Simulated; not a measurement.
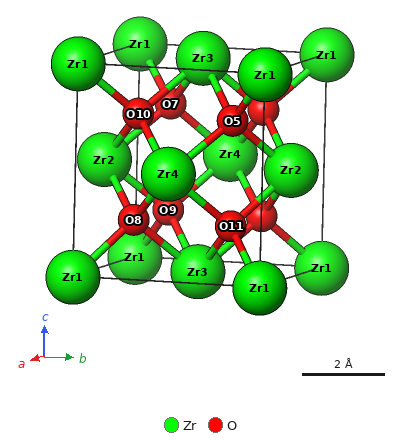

Fig. 1: The structure (ball-and-stick view of the cell of the calculation, set on other vectors, seen slightly off an axis; atoms are numbered from 1 in the order of the input). An atom can appear more than once, as a periodic image.

# ZrO₂: one change and its effect

System: ZrO₂ (P1, 12 atoms in the cell).
Method of run 1: DFT, PBE, plane waves, PAW, Ueff = 4 eV on Zr d, no spin polarisation.

The structure derives from an entry of the Crystallography Open Database. Text and figures count atoms from 1; the logs count them from 0 in places.

## The input, run 1
```yaml
crystal:
  lattice:
    - [4.7234651368, 0.193018253, 0.0920477773]
    - [-0.193018253, -5.2408661216, 0.0565982948]
    - [-0.0920477773, 0.0565982948, -4.7858156152]
  atoms:
    - { symbol: Zr, position: [0.0074459349, 0.0055936327, 0.0010494394] }
    - { symbol: Zr, position: [0.4979031115, 0.4999783986, 0.0094048569] }
    - { symbol: Zr, position: [0.5105016566, 0.0008009818, 0.4992337717] }
    - { symbol: Zr, position: [-0.0005045302, 0.4965949628, 0.502205648] }
    - { symbol: O, position: [0.2412680942, 0.255839239, 0.245110608] }
    - { symbol: O, position: [0.7546782233, 0.7508674605, 0.2463668726] }
    - { symbol: O, position: [0.7560144845, 0.24853857, 0.7476775927] }
    - { symbol: O, position: [0.2432685406, 0.7464103067, 0.7615701143] }
    - { symbol: O, position: [0.7422701679, 0.7440930966, 0.7418409048] }
    - { symbol: O, position: [0.2503029883, 0.2487348479, 0.7534173524] }
    - { symbol: O, position: [0.2581742584, 0.7516242493, 0.2468653483] }
    - { symbol: O, position: [0.73867707, 0.2509242543, 0.245257491] }
basis:
  ecutwfc: 420
kpoints:
  mp_grid: { grid: [6, 6, 6] }
hamiltonian:
  xc: pbe
  hubbard: { sites: [{ species: Zr, l: d, u_eff: 4.0 }], double_counting: fll }
scf:
  occupations: { method: gaussian, width: 0.05 }
output:
  forces: true
  eigenvalues: true
  stress: true
```

Launched with:
```bash
dft run input.yaml --threads 2 --pin off --max-ram 5120MiB --backend cpu --events-out ev --progress --plain --runs-dir out
```

Hardware: 2 threads of Arm Neoverse V2, 24 GiB of memory available, shared host.

## Output, shortened to warnings, some set-up lines, iterations and results (run 1)
```
Basis set: ecut = 420 eV, 2301 PW (Γ), exchange–correlation on 64×72×64 points (8 copies of the dense FFT grid, shifted against one another)
Symmetry: 1 space group operations
k-points: 112 of 216 (time reversal used)
Initial density: superposition of atomic densities (chi_scale 0.1, normalization cell, long waves of neutral atoms under a Hubbard term (reshape's long-wave potential 0.00 eV rms, cloud 2.41 Å wide))
[...]
SCF iter   1: F=—  HF=-21280.479372 eV  |F-HF|=—  |Δ(HF+E_count)|=         —  Δρ=9.46e-2  dr2=1.05e1  ethr=3.10e-3  ⟨swp⟩=6.7  Hψ=26402  notcnv=0  defer=12
SCF iter   2: F=—  HF=-21278.446403 eV  |F-HF|=—  |Δ(HF+E_count)|=    2.03e0  Δρ=4.24e-2  dr2=1.28e0  ethr=3.10e-3  ⟨swp⟩=2.3  Hψ=12292  notcnv=0  defer=427
SCF iter   3: F=—  HF=-21278.468726 eV  |F-HF|=—  |Δ(HF+E_count)|=   2.23e-2  Δρ=2.07e-2  dr2=4.24e-1  ethr=1.33e-3  ⟨swp⟩=2.0  Hψ=7210  notcnv=0  defer=427
SCF iter   4: F=—  HF=-21278.507209 eV  |F-HF|=—  |Δ(HF+E_count)|=   3.85e-2  Δρ=3.18e-3  dr2=1.14e-2  ethr=4.41e-4  ⟨swp⟩=2.8  Hψ=12127  notcnv=0  defer=427
SCF iter   5: F=—  HF=-21278.517544 eV  |F-HF|=—  |Δ(HF+E_count)|=   1.03e-2  Δρ=1.44e-3  dr2=1.98e-3  ethr=1.19e-5  ⟨swp⟩=2.0  Hψ=10266  notcnv=0  defer=427
SCF iter   6: F=—  HF=-21278.517666 eV  |F-HF|=—  |Δ(HF+E_count)|=   1.22e-4  Δρ=5.98e-4  dr2=3.17e-4  ethr=2.06e-6  ⟨swp⟩=2.0  Hψ=9877  notcnv=0  defer=427
SCF iter   7: F=—  HF=-21278.517785 eV  |F-HF|=—  |Δ(HF+E_count)|=   1.20e-4  Δρ=1.60e-4  dr2=2.16e-5  ethr=3.30e-7  ⟨swp⟩=2.0  Hψ=9069  notcnv=0  defer=427
SCF iter   8: F=—  HF=-21278.517819 eV  |F-HF|=—  |Δ(HF+E_count)|=   3.36e-5  Δρ=4.04e-5  dr2=1.44e-6  ethr=2.25e-8  ⟨swp⟩=2.0  Hψ=10896  notcnv=0  defer=427
SCF iter   9: F=—  HF=-21278.517820 eV  |F-HF|=—  |Δ(HF+E_count)|=   1.44e-6  Δρ=1.50e-5  dr2=1.92e-7  ethr=1.50e-9  ⟨swp⟩=2.0  Hψ=9930  notcnv=0  defer=427
SCF iter  10: F=-21278.517821 eV  HF=-21278.517821 eV  |F-HF|=8.94e-9  |Δ(HF+E_count)|=   9.18e-8  Δρ=2.73e-6  dr2=5.75e-9  ethr=1.04e-10  ⟨swp⟩=12.2  Hψ=28571  notcnv=0
SCF 1 converged in 10 iterations: F = -21278.517821 eV  dr2 = 5.75e-9
SCF converged after 10 iterations
Free energy (F): -21278.517821 eV
Harris-Foulkes:  -21278.517821 eV  (|F-HF|=8.94e-9)
Internal energy: -21278.517821 eV  (E = F + TS)
E sigma→0 (E₀):  -21278.517821 eV
Fermi energy:    16.550375 eV
--- Per-component energies (eV) ---
  E_band       = -49.067940
  E_kinetic    = 2804.909243
  E_local      = -4243.079249  (includes V_loc(G=0)·N_el)
  E_nonlocal   = 684.394307
  E_hartree    = 1425.414887
  E_xc         = -1261.796689
  E_vxc        = -1550.064171  (∫ρ·V_xc dr)
  E_hubbard    = 12.912837  (on-site DFT+U / exact-exchange correction)
  E_vhub       = 9.084677  (the Hubbard potential's part of the band-sum identity)
  E_paw        = -13080.170869  (= ΣΔE_a)
  E_vpaw       = -605.163395  (= ΣTr[D̂ρ^β])
  E_aug_tail   = 0.020571  (compensation charges beyond the density's cutoff)
  E_ewald      = -7621.122859
  E_smearing   = -0.000000  (= −TS)
  E_closure    = 0.000000  (closes the sum)
  Σ components = -21278.517821   (vs F -21278.517821, Δ=0.00e0)
--- Forces (eV/Å), atoms counted from 1 ---
  atom   1  Zr    -0.92313935     1.52570350     0.77336327
  atom   2  Zr     0.08070142    -0.69552837     1.11928136
  atom   3  Zr    -0.92928173     0.90914376    -0.40920922
  atom   4  Zr     0.22122628    -0.89897791    -0.10874758
  atom   5  O      0.54101915    -0.42665537    -2.07230813
  atom   6  O      0.95634991    -0.71693404    -1.06540237
  atom   7  O      0.25280879    -0.56550144    -1.24722267
  atom   8  O      0.48714030    -0.81107883     0.08572854
  atom   9  O     -0.21370653     0.05203940     0.53773645
  atom  10  O      0.28053755     0.57410461     1.79752263
  atom  11  O     -0.78516655     0.40583789    -0.07177840
  atom  12  O      0.03152115     0.64784240     0.66103135
  max |Σ_I F_I| component: 1.04e-5 eV/Å
--- Stress (GPa, compression-positive) ---
       66.559543     -12.688616      -7.004978
      -12.688616      15.667932       5.048199
       -7.004978       5.048199      60.596375
  P = ⅓ Tr σ = 47.6080 GPa (476.080 kbar)
Occupation matrices written to [file]
```

The input of run 2 differs as follows (lines with − go, lines with + come):
```diff
-  hubbard: { sites: [{ species: Zr, l: d, u_eff: 4.0 }], double_counting: fll }
```

Predict how the results change.

The total energies belong to different models, so their difference says nothing on which is more stable or more accurate. The gap on the mesh goes from 3.23 to 2.41 eV. The pressure goes from 47.61 to 41.28 GPa. The largest force goes from 2.184 to 2.044 eV/Å. U penalises partly filled orbitals: filled states of the shell move down and empty ones up, so the larger U gives the wider gap. The SCF takes 7 iterations against 10. On the same kind of shared host run 2 took about 0.64 times as long. The two runs start from different initial densities, which also moves the count.

## Output, shortened to warnings, some set-up lines, iterations and results (run 2)
```
Basis set: ecut = 420 eV, 2301 PW (Γ), exchange–correlation on 64×72×64 points (8 copies of the dense FFT grid, shifted against one another)
Symmetry: 1 space group operations
k-points: 112 of 216 (time reversal used)
Initial density: superposition of atomic densities (neutral atoms: chi_scale 0, normalization atom), corrected by the library's trained network
[...]
SCF iter   1: F=—  HF=-21291.856689 eV  |F-HF|=—  |Δ(HF+E_count)|=         —  Δρ=3.10e-3  dr2=5.52e-3  ethr=1.77e-3  ⟨swp⟩=6.6  Hψ=26269  notcnv=0  defer=35
SCF iter   2: F=—  HF=-21291.856664 eV  |F-HF|=—  |Δ(HF+E_count)|=   2.52e-5  Δρ=1.52e-3  dr2=8.96e-4  ethr=5.75e-6  ⟨swp⟩=2.0  Hψ=13122  notcnv=0  defer=67
SCF iter   3: F=—  HF=-21291.857557 eV  |F-HF|=—  |Δ(HF+E_count)|=   8.92e-4  Δρ=6.23e-4  dr2=1.95e-4  ethr=9.34e-7  ⟨swp⟩=2.0  Hψ=9060  notcnv=0  defer=1
SCF iter   4: F=—  HF=-21291.857779 eV  |F-HF|=—  |Δ(HF+E_count)|=   2.22e-4  Δρ=1.14e-4  dr2=1.30e-5  ethr=2.03e-7  ⟨swp⟩=2.0  Hψ=11426  notcnv=0  defer=1
SCF iter   5: F=—  HF=-21291.857432 eV  |F-HF|=—  |Δ(HF+E_count)|=   3.47e-4  Δρ=7.86e-5  dr2=6.22e-6  ethr=1.35e-8  ⟨swp⟩=2.0  Hψ=9872  notcnv=0  defer=1
SCF iter   6: F=—  HF=-21291.857432 eV  |F-HF|=—  |Δ(HF+E_count)|=   1.44e-7  Δρ=1.78e-5  dr2=3.22e-7  ethr=6.48e-9  ⟨swp⟩=2.0  Hψ=9864  notcnv=0  defer=1
SCF iter   7: F=-21291.857432 eV  HF=-21291.857432 eV  |F-HF|=1.83e-8  |Δ(HF+E_count)|=   3.58e-7  Δρ=6.26e-6  dr2=3.65e-8  ethr=1.04e-10  ⟨swp⟩=7.9  Hψ=23483  notcnv=0
SCF 1 converged in 7 iterations: F = -21291.857432 eV  dr2 = 3.65e-8
SCF converged after 7 iterations
Free energy (F): -21291.857432 eV
Harris-Foulkes:  -21291.857432 eV  (|F-HF|=1.83e-8)
Internal energy: -21291.857432 eV  (E = F + TS)
E sigma→0 (E₀):  -21291.857432 eV
Fermi energy:    15.769094 eV
--- Per-component energies (eV) ---
  E_band       = -64.683722
  E_kinetic    = 2798.716022
  E_local      = -4235.874403  (includes V_loc(G=0)·N_el)
  E_nonlocal   = 687.361134
  E_hartree    = 1418.832858
  E_xc         = -1259.771022
  E_vxc        = -1547.610338  (∫ρ·V_xc dr)
  E_paw        = -13080.019569  (= ΣΔE_a)
  E_vpaw       = -604.959154  (= ΣTr[D̂ρ^β])
  E_aug_tail   = 0.020407  (compensation charges beyond the density's cutoff)
  E_ewald      = -7621.122859
  E_smearing   = -0.000000  (= −TS)
  E_closure    = -0.000000  (closes the sum)
  Σ components = -21291.857432   (vs F -21291.857432, Δ=0.00e0)
--- Forces (eV/Å), atoms counted from 1 ---
  atom   1  Zr    -0.74650905     1.39102607     0.72390548
  atom   2  Zr     0.05814536    -0.70303497     0.95760961
  atom   3  Zr    -0.73133306     0.88313081    -0.40410148
  atom   4  Zr     0.21941370    -0.85366741    -0.18746645
  atom   5  O      0.43161416    -0.39039875    -1.95899541
  atom   6  O      0.93512757    -0.65124428    -0.99094760
  atom   7  O      0.25066795    -0.51427340    -1.17229037
  atom   8  O      0.37457649    -0.74660256     0.08082705
  atom   9  O     -0.29453429     0.02857817     0.59796725
  atom  10  O      0.28559394     0.55433433     1.76480403
  atom  11  O     -0.72700618     0.38276738    -0.05968409
  atom  12  O     -0.05578816     0.61942641     0.64844313
  max |Σ_I F_I| component: 7.12e-5 eV/Å
--- Stress (GPa, compression-positive) ---
       60.116633     -11.277174      -6.256048
      -11.277173       9.589139       4.494399
       -6.256047       4.494399      54.135741
  P = ⅓ Tr σ = 41.2805 GPa (412.805 kbar)
```

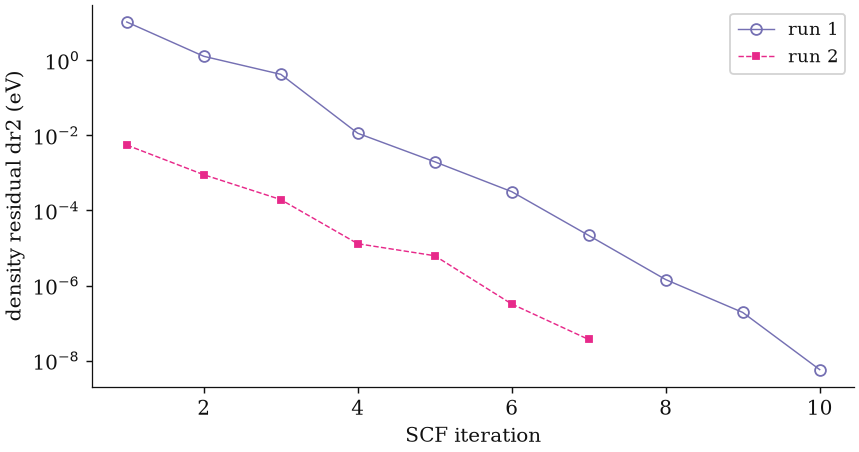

Fig. 2: Convergence of the two runs: density residual dr2 against the SCF iteration. Run 1 takes 10 iterations in all, and run 2 takes 7.

## The two runs side by side

```tsv
quantity	run 1	run 2
outcome	converged	converged
free energy per atom (eV)	−1773.2098	−1774.3215
gap on the mesh (eV)	3.23	2.41
pressure (GPa)	47.61	41.28
largest force (eV/Å)	2.184	2.044
SCF iterations	10	7
irreducible k-points	112	112
plane waves at Γ	2301	2301
wall time (shared host)	57 s	36 s
```
